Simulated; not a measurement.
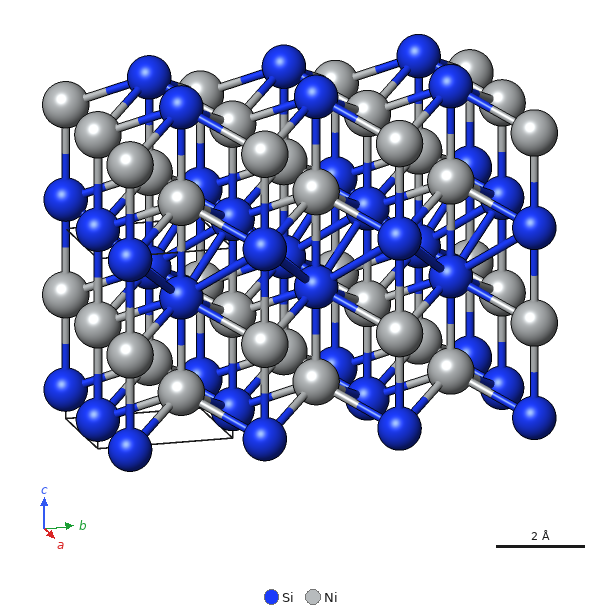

**Figure 1.** The structure as given in the input (ball-and-stick view of the cell of the calculation, repeated 2 × 3 × 2, seen slightly off an axis).

NiSi: band-structure calculation

The run: band-structure calculation of NiSi (Pmmn, 4 atoms in the cell). Method and program: DFT r2SCAN, scalar-relativistic, plane waves, PAW, no spin polarisation.

The structure derives from a Materials Project entry.

## Log
```
scf.n_extra_bands = 6 over 22 filled bands (N_el = 44.0): the run solves 28 bands
Engine: dft, x86_64-unknown-linux-gnu
Pseudopotentials: kind: paw
Pseudopotential: Si, paw, valence charge 4, recommended cutoff 500 eV (meta_gga), Si.paw
Pseudopotential: Ni, paw, valence charge 18, recommended cutoff 500 eV (meta_gga), Ni.paw
Functional definition: r2SCAN
  parameter k0 = 0.174
  parameter k1 = 0.065
  parameter a1 = 4.9479
  exchange = r2scan_x(k0 = k0, k1 = k1, a1 = a1)
  correlation = r2scan_c
Crystal: 4 atoms, lattice volume = 38.322 Å³
Basis set: ecut = 500 eV, 963 PW (Γ), exchange–correlation on 80×96×144 points (64 copies of the dense FFT grid, shifted against one another)
Bands: 28, of which v1, the nominal top of the filled ones, is band 22 counted from 1 (21 counted from 0)
Symmetry: 8 space group operations
Space group: Pmmn (ITA 59), of the structure as read, at distance tolerance 3.4e-5 Å
k-points: 432 of 2240
Non-local potential: Si, projectors of the file, l = 0: 2, l = 1: 2, l = 2: 2
Non-local potential: Ni, projectors of the file, l = 0: 3, l = 1: 2, l = 2: 3, l = 3: 1
PAW form: soft (Blöchl's): semilocal exchange-correlation on the pseudo side does not see the compensation charge
PAW frozen core: Si, regenerated for the run's functional (the file was generated under x = pbe(κ = 0.804, μ = 0.2195149727645171), c = pbe(β = 0.06672455060314922))
PAW frozen core: Ni, regenerated for the run's functional (the file was generated under x = pbe(κ = 0.804, μ = 0.2195149727645171), c = pbe(β = 0.06672455060314922))
PAW one-centre angular grid: Si, 302 points (default); XC on 160 Gauss nodes
PAW one-centre angular grid: Ni, 590 points (default); XC on 160 Gauss nodes
Initial density: superposition of atomic densities (neutral atoms: chi_scale 0, normalization atom), corrected by the library's trained network
Initial wavefunctions: pseudopotential atomic-orbital guess
Functional: x = r2scan, c = r2scan; τ floored in thin density (d = 2e-4 eV/Å³)
SCF iter   1: F=—  HF=-12969.462339 eV  |F-HF|=—  |Δ(HF+E_count)|=         —  Δρ=3.60e-2  dr2=4.37e-1  dr2_τ=1.78e-1  ethr=1.77e-3  ⟨swp⟩=5.7  Hψ=53014  notcnv=0  defer=2
preconditioner: auto → Kerker (q_TF=auto, 2.792 Å⁻¹)  [metal: Δε(μ)=0.027 eV  Ē_g=10.104 eV  σ=0.100 eV  W_gap=0.07  n_scr=16 (ndim 8)  ℏωp=31.7 eV  f_vac=0.000  D(μ)=0.67/eV (n_scr^D=2)]
SCF iter   2: F=—  HF=-12969.605134 eV  |F-HF|=—  |Δ(HF+E_count)|=   1.43e-1  Δρ=2.18e-2  dr2=8.05e-2  dr2_τ=2.52e-3  ethr=9.92e-4  ⟨swp⟩=3.2  Hψ=25116  notcnv=0  defer=244
SCF iter   3: F=—  HF=-12969.583549 eV  |F-HF|=—  |Δ(HF+E_count)|=   2.16e-2  Δρ=8.63e-3  dr2=3.21e-2  dr2_τ=6.88e-5  ethr=1.83e-4  ⟨swp⟩=2.7  Hψ=22888  notcnv=0  defer=244
SCF iter   4: F=—  HF=-12969.578514 eV  |F-HF|=—  |Δ(HF+E_count)|=   5.04e-3  Δρ=2.65e-3  dr2=2.00e-3  dr2_τ=1.95e-5  ethr=7.30e-5  ⟨swp⟩=1.2  Hψ=13743  notcnv=0  defer=240
SCF iter   5: F=—  HF=-12969.578593 eV  |F-HF|=—  |Δ(HF+E_count)|=   7.92e-5  Δρ=1.20e-3  dr2=3.49e-4  dr2_τ=6.61e-6  ethr=4.54e-6  ⟨swp⟩=2.0  Hψ=18430  notcnv=0  defer=237
SCF iter   6: F=—  HF=-12969.578547 eV  |F-HF|=—  |Δ(HF+E_count)|=   4.61e-5  Δρ=5.88e-4  dr2=8.32e-5  dr2_τ=4.64e-7  ethr=7.93e-7  ⟨swp⟩=2.0  Hψ=17818  notcnv=0  defer=237
SCF iter   7: F=—  HF=-12969.578546 eV  |F-HF|=—  |Δ(HF+E_count)|=   1.12e-6  Δρ=1.52e-4  dr2=4.37e-6  dr2_τ=5.54e-8  ethr=1.89e-7  ⟨swp⟩=1.1  Hψ=12174  notcnv=0  defer=237
SCF iter   8: F=—  HF=-12969.578546 eV  |F-HF|=—  |Δ(HF+E_count)|=   5.98e-8  Δρ=2.08e-5  dr2=1.71e-7  dr2_τ=2.36e-9  ethr=9.93e-9  ⟨swp⟩=2.4  Hψ=19973  notcnv=0  defer=237
SCF iter   9: F=-12969.578546 eV  HF=-12969.578546 eV  |F-HF|=9.96e-9  |Δ(HF+E_count)|=  5.71e-10  Δρ=1.14e-5  dr2=3.29e-8  dr2_τ=3.11e-10  ethr=2.27e-10  ⟨swp⟩=7.3  Hψ=52520  notcnv=0
SCF 1 converged in 9 iterations: F = -12969.578546 eV  dr2 = 3.29e-8
  greatest PAW one-centre occupation: 1.001 electrons in one spin orbital (limit 2), on the Ni atom at site 3 (counted from 0), in its partial waves of l = 1
```

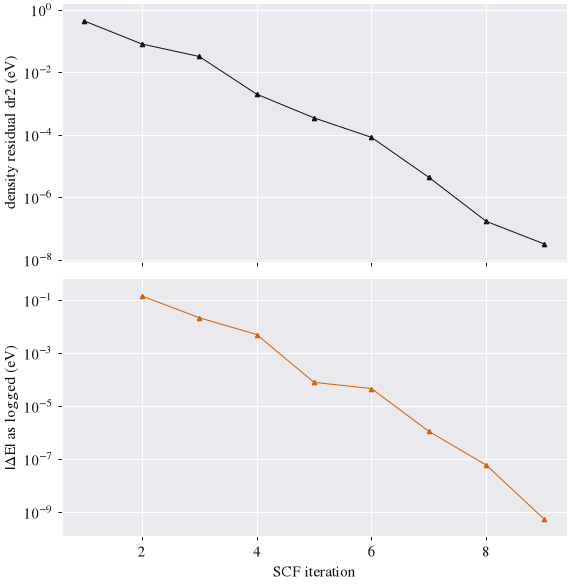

**Figure 2.** Convergence of the self-consistent field: density residual dr2 and size of the energy change against the SCF iteration. The residual falls at every step.

```
NSCF: frozen V_eff on 148 k-points
SCF converged after 9 iterations
Free energy (F): -12969.578546 eV
Harris-Foulkes:  -12969.578546 eV  (|F-HF|=9.96e-9)
Internal energy: -12969.556061 eV  (E = F + TS)
E sigma→0 (E₀):  -12969.567303 eV
Entropy (-TS):   -0.022484 eV (-5.621 meV/atom)
Fermi energy:    19.808574 eV
--- Per-component energies (eV) ---
  E_band       = -512.170225
  E_kinetic    = 675.531666
  E_local      = -8505.982186  (includes V_loc(G=0)·N_el)
  E_nonlocal   = 1329.231064
  E_hartree    = 3723.557684
  E_xc         = -273.105716
  E_vxc        = -353.330894  (∫ρ·V_xc dr)
  E_paw        = -4328.556638  (= ΣΔE_a)
  E_vpaw       = -1127.900326  (= ΣTr[D̂ρ^β])
  E_aug_tail   = 0.000470  (compensation charges beyond the density's cutoff)
  E_vtau       = 23.173575  (kinetic-family band-sum trace: ∫τ·v_τ [+ j·A + Jᵃ·Aᵃ] dr)
  E_ewald      = -5589.479402
  E_core_change = -0.753003  (= ΣΔE_core)
  E_smearing   = -0.022484  (= −TS)
  E_closure    = 0.000000  (closes the sum)
  Σ components = -12969.578546   (vs F -12969.578546, Δ=0.00e0)
--- Forces (eV/Å), atoms counted from 1 ---
  atom   1  Si     0.00000000     0.00000000     0.00036134
  atom   2  Si     0.00000000     0.00000000    -0.00036134
  atom   3  Ni     0.00000000     0.00000000    -0.00094639
  atom   4  Ni     0.00000000     0.00000000     0.00094639
  max |Σ_I F_I| component: 0.00e0 eV/Å
--- Stress (GPa, compression-positive) ---
       43.981542       0.000000       0.000000
        0.000000      43.999269       0.000000
        0.000000       0.000000      44.003030
  P = ⅓ Tr σ = 43.9946 GPa (439.946 kbar)
--- Band table (eV; the first three rows and the last of 432) ---
  k-point 0: bands = ["-88.3566", "-88.3331", "-47.4368", "-47.3796", "-47.3564", "-47.2679", "-47.1442", "-47.0917", "3.0917", "9.8325", "11.4151", "14.1064", "14.5616", "15.9678", "16.1063", "16.1889", "16.4013", "16.4226", "17.0957", "17.3916", "17.4398", "17.5077", "21.9953", "23.3667", "25.4781", "27.3214", "27.8585", "28.8445"]
  k-point 1: bands = ["-88.3566", "-88.3331", "-47.4368", "-47.3798", "-47.3564", "-47.2679", "-47.1442", "-47.0917", "3.1520", "9.3967", "11.7056", "14.1461", "14.5298", "16.0551", "16.1001", "16.1010", "16.4053", "16.4321", "17.0682", "17.5030", "17.5838", "17.6130", "21.9726", "23.4723", "24.8553", "27.6328", "27.9670", "28.3216"]
  k-point 2: bands = ["-88.3565", "-88.3331", "-47.4366", "-47.3802", "-47.3563", "-47.2680", "-47.1442", "-47.0917", "3.3242", "8.5849", "12.1334", "14.2397", "14.4482", "15.9541", "15.9788", "16.2693", "16.4161", "16.4611", "16.9936", "17.4908", "18.1439", "18.1454", "21.9150", "23.7738", "23.7885", "26.9294", "28.0914", "29.0923"]
  k-point 431: bands = ["-88.3393", "-88.3393", "-47.4020", "-47.4020", "-47.3271", "-47.3271", "-47.1695", "-47.1695", "11.1846", "11.1846", "11.6260", "11.6260", "13.8435", "13.8435", "15.1730", "15.1730", "16.1041", "16.1041", "16.9268", "16.9268", "18.3630", "18.3630", "19.1770", "19.1770", "21.8188", "21.8188", "28.1740", "28.1740"]
```

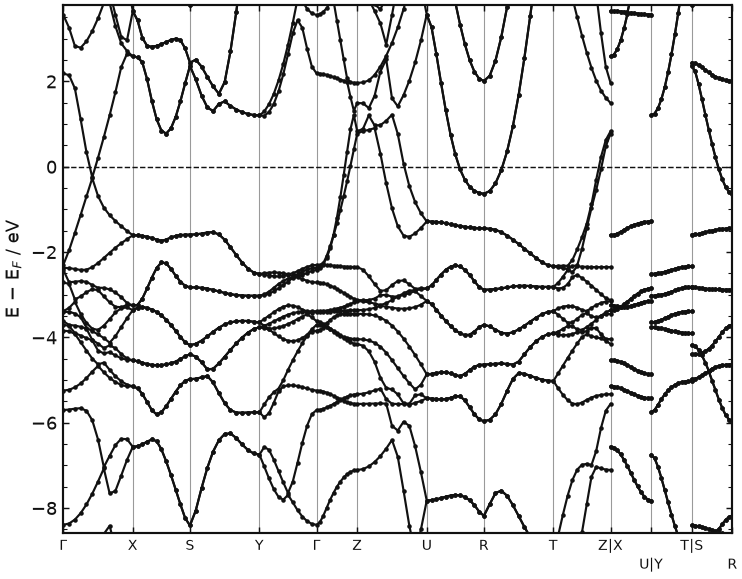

**Figure 3.** Band structure along Γ–X–S–Y–Γ–Z–U–R–T–Z|X–U|Y–T|S–R, with energies from the Fermi level. Bands cross the Fermi level: a metal at this level of theory.

The run was set up as follows.

## Input
```yaml
crystal:
  lattice:
    - [2.6408937599, 0.0, 0.0]
    - [0.0, 3.2114778139, 0.0]
    - [0.0, 0.0, 4.518461081]
  atoms:
    - { symbol: Si, position: [0.0, 0.0, 0.1528414113] }
    - { symbol: Si, position: [0.5, 0.5, 0.8471585887] }
    - { symbol: Ni, position: [0.0, 0.0, 0.6520195649] }
    - { symbol: Ni, position: [0.5, 0.5, 0.3479804351] }
basis:
  ecutwfc: 500
kpoints:
  mp_grid: { grid: [16, 14, 10] }
  band_path:
    path:
      - [[0.0, 0.0, 0.0], [0.5, 0.0, 0.0], [0.5, 0.5, 0.0], [0.0, 0.5, 0.0], [0.0, 0.0, 0.0], [0.0, 0.0, 0.5], [0.5, 0.0, 0.5], [0.5, 0.5, 0.5], [0.0, 0.5, 0.5], [0.0, 0.0, 0.5]]
      - [[0.5, 0.0, 0.0], [0.5, 0.0, 0.5]]
      - [[0.0, 0.5, 0.0], [0.0, 0.5, 0.5]]
      - [[0.5, 0.5, 0.0], [0.5, 0.5, 0.5]]
    npoints: 12
hamiltonian:
  xc: r2scan
scf:
  occupations: { method: fermi_dirac, width: 0.1 }
  n_extra_bands: 6
output:
  forces: true
  stress: true
  eigenvalues: true
```

Launched with:
```bash
dft run input.yaml --threads 2 --pin off --max-ram 5120MiB --backend cpu --events-out ev --progress --plain --runs-dir out
```

## Summary

| quantity | value |
| --- | --- |
| outcome | converged |
| space group (tolerance 0.01 Å) | Pmmn (59) |
| electrons treated | 44 |
| free energy | −12969.5785 eV |
| Fermi energy | 19.809 eV |
| gap on the k-point mesh | none (metallic) |
| pressure | 43.99 GPa |
| largest force (length of the vector) | 0.001 eV/Å |
| hardware | 2 threads of Intel Xeon @ 2.50GHz (Skylake/Cascade Lake), 64 GiB of memory available, shared host |
| wall time | 37 s (CPU time 72 s) |
| peak memory | 0.79 GiB |

## Remarks

Results are sensitive to the k-point mesh. The run has no spin polarisation, so a magnetic state may lie lower. The cell is under a pressure of 44 GPa at this level, so it is not at its volume of zero pressure.
